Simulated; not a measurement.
The calculation's input:

```
crystal:
  lattice:
    - [4.0976668513, 0.0, 0.0]
    - [2.0488334257, -3.5486835895, -3.8283122367]
    - [2.0488334256, 3.5486835895, -3.8283122367]
  atoms:
    - { symbol: Cd, position: [0.7653972088, 0.2346027912, 0.2346027912] }
    - { symbol: Cd, position: [0.2653972088, 0.7346027912, 0.7346027912] }
    - { symbol: S, position: [0.6731027913, 0.6602305421, 0.9935638754] }
    - { symbol: S, position: [0.1731027912, 0.1602305421, 0.4935638754] }
basis:
  ecutwfc: 420
kpoints:
  mp_grid: { grid: [8, 8, 8] }
hamiltonian:
  xc: pbe
  dispersion: d3bj
scf:
  occupations: { method: gaussian, width: 0.05 }
output:
  forces: true
  stress: true
  eigenvalues: true
  write_density: true
  write_potential: true
  elf: true
  volumetric_format: npy
```

Run with:

```sh
dft run input.yaml --threads 1 --pin off --max-ram 2560MiB --backend cpu --events-out ev --progress --plain --runs-dir out
```

Space group P3m1; a cell that goes back to a database of computed crystals (as listed there, or changed since), not necessarily the ambient phase.

Method: DFT PBE+D3(BJ), scalar-relativistic, plane waves, PAW.

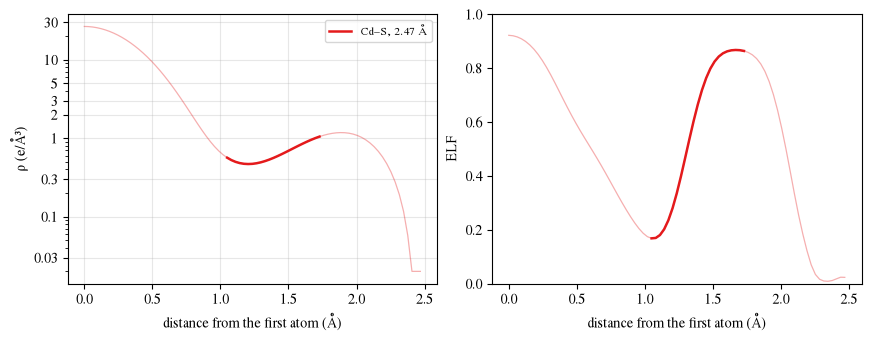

CdS. Valence pseudo-density and electron localisation function along straight lines between neighbouring atoms. Thin, pale parts lie inside the atomic spheres.

The density is the valence pseudo-density of a PAW calculation; it isn't the true density close to the nuclei.

Question: What can be read from the curves?

Answer: Cd–S (2.47 Å): the density is about 0.47 e/Å³ at the midpoint; the ELF peaks at about 0.85 in the valence shell of S, 0.8 Å from its nucleus, and is about 0.35 at the midpoint.

Timing: the PBE+D3(BJ) single point behind this (4 atoms in its input) took 58 s of wall time on one thread of Arm Neoverse V1, with a peak memory of 0.59 GiB. The host was shared with other jobs. The program was a development build.
